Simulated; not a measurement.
```cif
data_structure
_symmetry_space_group_name_H-M 'P 1'
_symmetry_Int_Tables_number 1
_cell_length_a 5.7301
_cell_length_b 5.7301
_cell_length_c 9.2669
_cell_angle_alpha 90.000
_cell_angle_beta 90.000
_cell_angle_gamma 120.000
_cell_volume 263.50
loop_
_atom_site_label
_atom_site_type_symbol
_atom_site_fract_x
_atom_site_fract_y
_atom_site_fract_z
_atom_site_occupancy
Ti1 Ti 0.83019 0.16981 0.00000 1
Ti2 Ti 0.82854 0.17146 0.50000 1
Ti3 Ti 0.65772 0.82886 0.25276 1
Ti4 Ti 0.65772 0.82886 0.74724 1
Ti5 Ti 0.83019 0.66038 0.00000 1
Ti6 Ti 0.82854 0.65708 0.50000 1
Ti7 Ti 0.17114 0.82886 0.25276 1
Ti8 Ti 0.17114 0.82886 0.74724 1
Ti9 Ti 0.33962 0.16981 0.00000 1
Ti10 Ti 0.34292 0.17146 0.50000 1
Ti11 Ti 0.17114 0.34228 0.25276 1
Ti12 Ti 0.17114 0.34228 0.74724 1
Al1 Al 0.33333 0.66667 0.00000 1
Fe1 Fe 0.33333 0.66667 0.50000 1
Al2 Al 0.66667 0.33333 0.24948 1
Al3 Al 0.66667 0.33333 0.75052 1
```

Space group P-6m2; spin-polarised.

The calculation used an electronic-structure code, DFT PBE, scalar-relativistic, plane waves, PAW.

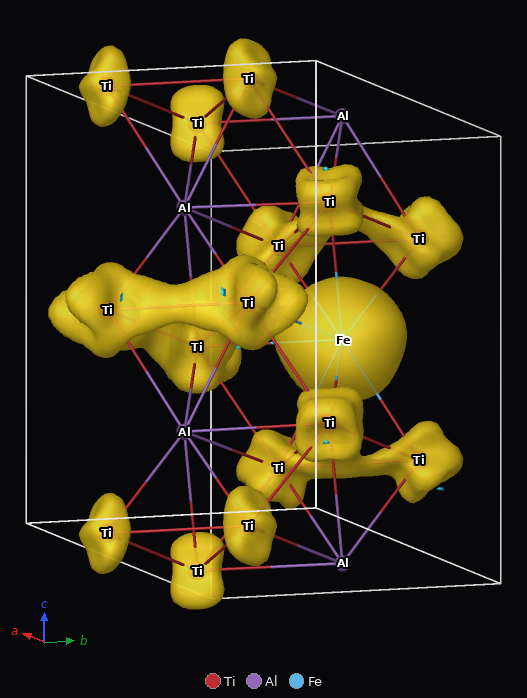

Ti₁₂Al₃Fe. Isosurfaces of the spin density at +0.015 (yellow) and −0.015 e/Å³ (cyan), seen at an oblique angle. Sticks mark near contacts.

Core electrons are frozen (PAW), and the valence fields are smoothed inside the atomic spheres.

### Which atoms carry the moments, and with what signs?

The largest spin moments sit on Fe: +2.5 μB in one cell of 16 atoms, with smaller moments on other sites: Ti (up to +0.14 μB): parallel main moments, as the calculation's own cell holds one site of this kind. The cell of the calculation (16 atoms) carries 3.8 μB of net spin moment.

Time and hardware: the PBE cell relaxation behind this (16 atoms in its input) took 7.1 min of wall time on 2 threads of virtual AMD Turin (Zen 5), with a peak memory of 1.2 GiB. The command was `dft run input.yaml --threads 2 --pin off --max-ram 5120MiB --backend cpu --events-out ev --progress --plain --runs-dir out`. The host was shared with other jobs. The program was a development build.
